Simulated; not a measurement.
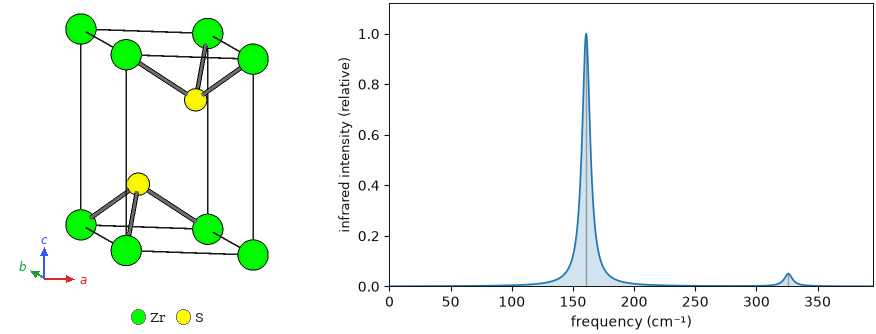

The figure shows the infrared spectrum of the zone-centre phonons for ZrS₂, space group P-3m1 (No. 164). Lines are broadened by Lorentzians of 8 cm⁻¹ full width; the spectrum is scaled to its strongest line. These are zero-field (TO) frequencies; inactive modes don't show. The conventional cell is drawn beside the plot.

Structure:
```yaml
crystal:
  lattice:
    - [3.62149, 0.00000, 0.00000]
    - [-1.81074, 3.13630, 0.00000]
    - [0.00000, 0.00000, 5.64650]
  atoms:
    - { symbol: Zr, position: [0.00000, 0.00000, 0.00000] }
    - { symbol: S, position: [0.33333, 0.66667, 0.25914] }
    - { symbol: S, position: [0.66667, 0.33333, 0.74086] }
```

How it was computed, with an electronic-structure code: infrared-active and silent optical phonons at the zone centre of an insulator with atoms at rest in the given cell, intensity summed over the level, zero macroscopic field, imaginary frequencies are negative; PAW. Level: PBE with D3(BJ), no spin polarisation.

```csv
setting,value
wave cutoff,420 eV
k mesh,12×12×6
occupations,fixed
volume relative to the relaxed cell,0.98
```

Which are the strongest infrared lines?

Answer. The strongest infrared line is at 160.8 cm⁻¹, and no other reaches 6 % of it.

Caveats: a crossing between the sampled k points may be missed.

The PBE+D3(BJ) phonon run behind this took 3.2 min of wall time on one thread of Intel Xeon Platinum 8488C (Sapphire Rapids), with a peak memory of 1.4 GiB. The command was `dft run input.yaml --threads 1 --pin off --max-ram 3072MiB --backend cpu --events-out ev --progress --plain --runs-dir out`. The host was shared, so the time is rough. The program was a development build.
